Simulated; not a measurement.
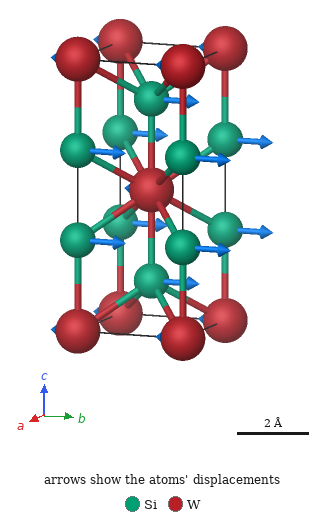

The lowest optical mode of crystalline Si2W, space group I4/mmm (No. 139), at the zone centre. The blue arrows give the relative displacements of the atoms. A ball-and-stick model of the conventional cell (2 times the calculation's cell), seen slightly off an axis. Lengths and directions refer to the drawn axes.

Method: DFT PBE, scalar-relativistic, plane waves, PAW.

Input
```yaml
crystal:
  lattice:
    - [-1.6143511925, 1.6143511925, 3.936884937]
    - [1.6143511925, -1.6143511925, 3.936884937]
    - [1.6143511925, 1.6143511925, -3.936884937]
  atoms:
    - { symbol: Si, position: [0.33444006, 0.33444006, 0.0] }
    - { symbol: Si, position: [0.66555994, 0.66555994, 0.0] }
    - { symbol: W, position: [0.0, 0.0, 0.0] }
basis:
  ecutwfc: 420
kpoints:
  mp_grid: { grid: [20, 20, 20] }
hamiltonian:
  xc: pbe
scf:
  occupations: { method: fermi_dirac, width: 0.15 }
output:
  eigenvalues: true
phonons:
  method: dfpt
  eigenvectors: true
```

Command:
```bash
dft run input.yaml --threads 1 --pin off --max-ram 2560MiB --backend cpu --events-out ev --progress --plain --runs-dir out
```

The frequencies depend somewhat on the k-mesh and the smearing.

**Is this crystal at a minimum with respect to the drawn distortion?**

Yes: this softest mode has a real frequency, and so have all others here. That speaks for this wave vector alone: the rest of the zone isn't judged here. This is the E_u mode (doubly degenerate; one member of the set is drawn) at 253 cm⁻¹, the lowest optical level, infrared-active by symmetry. The Si sublattice moves against the W sublattice, along b; the kinetic energy is shared as Si 77 %, W 23 %. In this calculation the crystal has no gap, so free carriers would screen its infrared response.

Cost: the PBE phonon run behind this needed 4.1 min of wall time on one thread of AMD EPYC 9R45 (Zen 5), with a peak memory of 1.9 GiB. The host was shared with other jobs. The program was a development build.
